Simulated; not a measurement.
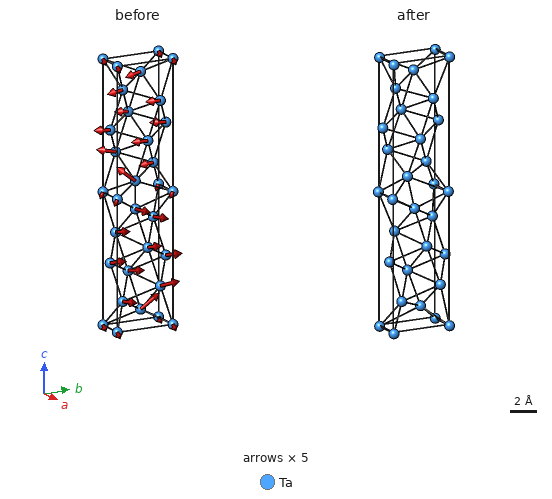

The structure of an interface cell of composition Ta before (left) and after (right) a relaxation, at one scale. The red arrows give the displacements (the part carried along by the change of the cell is left out), 5 times their true length.

Style: ball-and-stick. Shown: the cell of the calculation, slightly off an axis.

Case: symmetric tilt boundary Sigma 5 (3 1 0), mirror on a plane, shift [0, 0].

Level of theory: DFT PBE, scalar-relativistic, plane waves, PAW. (plane-wave cutoff 420 eV; k-point mesh 10 × 10 × 2; occupations gaussian; smearing width 0.1 eV; no spin polarisation; cell relaxed at fixed a, b, alpha, beta, gamma; force threshold 0.02 eV/Å; at most 60 steps)

Question: Describe what moved and what it gained.

Answer: After 10 accepted moves (14 points after the start) the energy has fallen by 1.612 eV per cell of the calculation. The largest force component goes from 5.1 to 0.0079 eV/Å. The pressure goes from 1.69 to −0.89 GPa. The line search rejected the trial steps at points 7, 10, 12 of the run, counted from 0. The SCF was repeated once at an unchanged geometry on a basis and grid sized afresh for the cell, which shifted the energy by 1.5 meV per cell of the calculation at most. The largest moves relative to the cell, 0.40 Å, are those of Ta atoms. The drawn cell changes as follows: a unchanged at 3.319 Å, b unchanged at 5.504 Å, c 21.290 → 21.526 Å (+1.1 %); the volume changes by +1.1 %. Near-neighbour distances that change, for instance: Ta–Ta 2.249 → 2.670 Å, Ta–Ta 3.319 → 3.703 Å, Ta–Ta 3.369 → 3.068 Å, Ta–Ta 2.932 → 3.160 Å.

Time and hardware: the PBE cell relaxation behind this (20 atoms in its input) took 42 min of wall time on 4 threads of Arm Neoverse V1, with a peak memory of 3.1 GiB. The command was `dft run input.yaml --threads 4 --pin off --max-ram 11264MiB --backend cpu --events-out ev --progress --plain --runs-dir out`. The host was shared, and the program was a development build.
